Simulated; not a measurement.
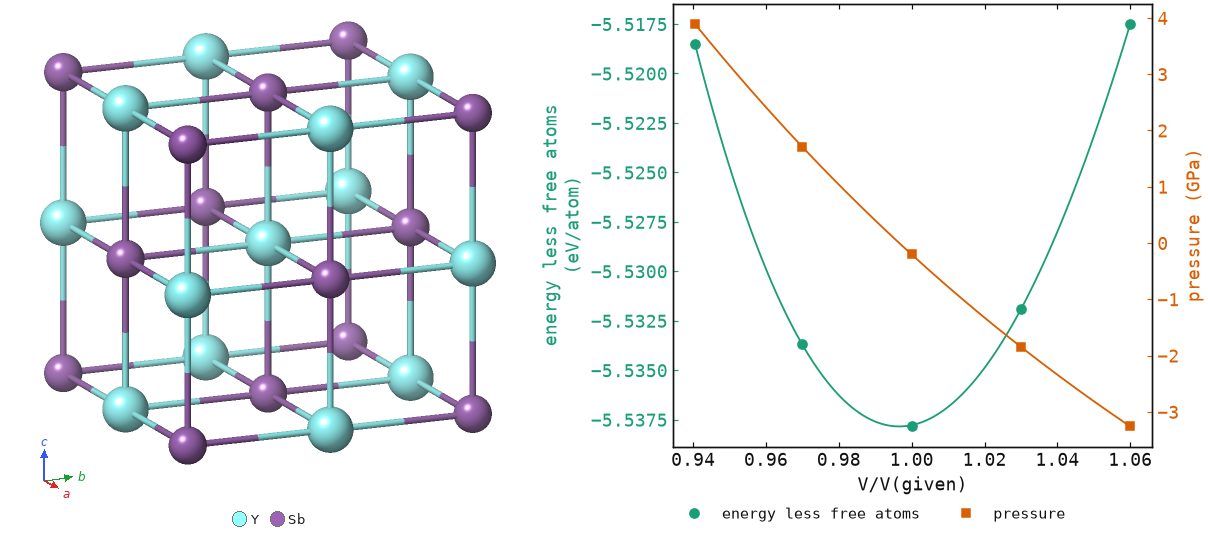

How it was computed, with an electronic-structure code: periodic Kohn-Sham DFT of a crystal at fixed atoms, scaled to the stated factor times the given cell; pressure positive in compression, energy less spherical unpolarised free atoms. Level: PBE.

- method: all-electron LAPW
- relativity: scalar
- k mesh: 10×10×10
- occupations: Fermi–Dirac
- smearing width: 0.05 eV
- basis error target: 0.25 (meV/atom)
- nucleus: Gaussian

Cell as given: a = 4.392 Å, b = 4.392 Å, c = 4.392 Å, α = 60.00°, β = 60.00°, γ = 60.00°; 2 atoms.

Energy less free atoms and pressure against V/V(given) for YSb, space group Fm-3m (No. 225). The conventional cell is drawn beside the plot.

V(given) is 29.96 Å³/atom.

A third-order Birch–Murnaghan fit gives V0 = 29.86 Å³/atom, B0 = 59.7 GPa and B′ = 3.9. The energy less free atoms is −5.5185 eV/atom at V/V(given) 0.941 and −5.5175 eV/atom at 1.060; the lowest computed point is at V/V(given) 1.000 (−5.5378 eV/atom). The pressure falls from 3.892 GPa at V/V(given) 0.941 to −3.260 GPa at 1.060, and changes sign near 0.997.

Keep in mind: no spin-orbit coupling on heavy atoms.

Timing: 5 timed runs behind this (inputs of 2 atoms) needed 15 to 23 s of wall time each (median 18 s), on one thread (processor not recorded). The program was a development build.
